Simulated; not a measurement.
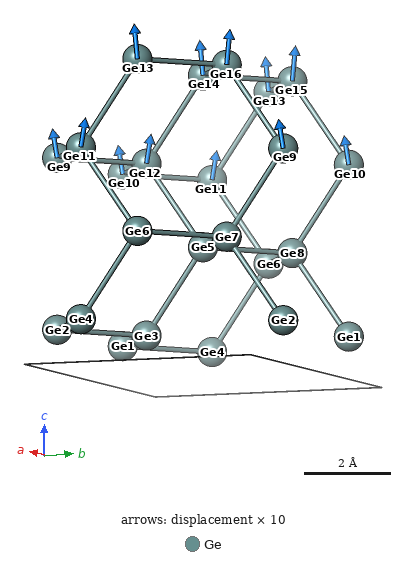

A constrained relaxation of a slab of composition Ge (cut from the Fd-3m phase). The starting structure is drawn; blue arrows show the displacements, 10 times their true length.

A ball-and-stick model of the cell of the calculation, outlined in the plane, without the vacuum, seen from a free direction.

Case: clean slab, lower planes held. The slab is the (1 1 0) face of Ge. 8 atoms are held fixed.

Method: DFT PBE+D3(BJ), scalar-relativistic, plane waves, PAW. (plane-wave cutoff 420 eV; k-point mesh 3 × 4 × 1; occupations gaussian; smearing width 0.1 eV; no spin polarisation; dipole correction; atoms relaxed in a fixed cell; force threshold 0.03 eV/Å; at most 70 steps)

What happened in the run?

Answer. The energy falls by 34.8 meV per cell of the calculation in 2 geometry steps. Largest force component left free by the constraints: 0.22 eV/Å at the start, 0.0026 eV/Å at the end. The largest moves, 0.085 Å, are those of Ge13, Ge14, Ge15 and Ge16. Ge15 goes along the normal (+c). The cell doesn't change. Some distances before and after: Ge5–Ge12 2.468 → 2.519 Å, Ge10–Ge11 2.468 → 2.482 Å.

A run of the PBE+D3(BJ) relaxation behind this (16 atoms in its input) took 69 s (wall time) on 4 threads of Arm Neoverse V1, with a peak memory of 2.7 GiB. Launch command: `dft run input.yaml --threads 4 --pin off --max-ram 12288MiB --backend cpu --events-out ev --progress --plain --runs-dir out`. The host was shared, so the time is rough. The program was a development build.
